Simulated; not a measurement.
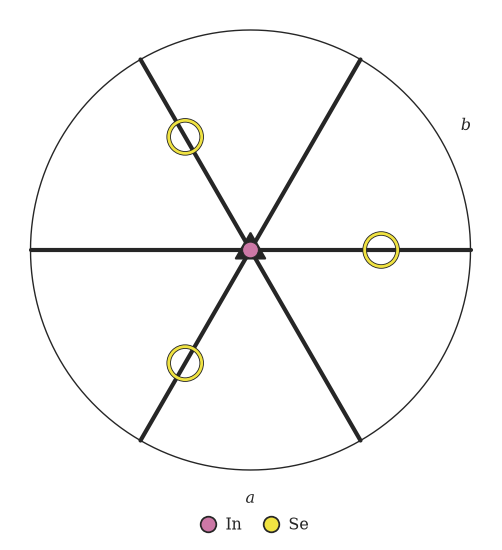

For InSe, a calculation's input that goes back to an entry of the Crystallography Open Database (an earlier step may have relaxed or displaced it): directions from one indium atom at (2/3, 1/3, 0.222) to its bonded neighbours, in stereographic projection down c (filled: above the plane of the page or in it, open: below). All values are computed from the atomic coordinates in the standard setting (tolerance 0.002 Å).

Neighbours are counted up to 3.01 Å for In, 3.20 Å for Se. The symmetry elements of the site are drawn in: heavy lines are mirror planes (a heavy rim: a mirror in the plane of the page); lens, triangle, square and hexagon are 2-, 3-, 4- and 6-fold axes, a lens in an open square is −4, a triangle in an open hexagon −6; thin dashed diameters join the ends of axes that lie in the page; a small open circle marks inversion.

```
In Se
1.0
     4.02112    0.00000    0.00000
    -2.01056    3.48239    0.00000
     0.00000    0.00000   25.23200
In Se
6 6
Direct
  0.66667 0.33333 0.33286
  0.66667 0.33333 0.22246
  0.33333 0.66667 0.66619
  0.33333 0.66667 0.55580
  0.00000 0.00000 0.99952
  0.00000 0.00000 0.88913
  0.33333 0.66667 0.04971
  0.00000 0.00000 0.17231
  0.00000 0.00000 0.38304
  0.66667 0.33333 0.50564
  0.66667 0.33333 0.71638
  0.33333 0.66667 0.83897
```

Question: How many neighbours are there, and at what angles?

Answer: 4: 3 Se at 2.64 Å, 1 In at 2.79 Å. Angles between bonds: 99° (3×), 119° (3×).

Question: What is the site's symmetry in the crystal?

Answer: Point group 3m (C3v), order 6: one threefold axis, three mirror planes. In R3m, No. 160, hexagonal axes this is Wyckoff position 3a.

The calculation behind this (4 atoms in its input) took 40 s (wall time) on one NVIDIA H100 GPU, with 2 threads of AMD EPYC 7R13 (Zen 3). The host was shared with other jobs. The program was a development build.
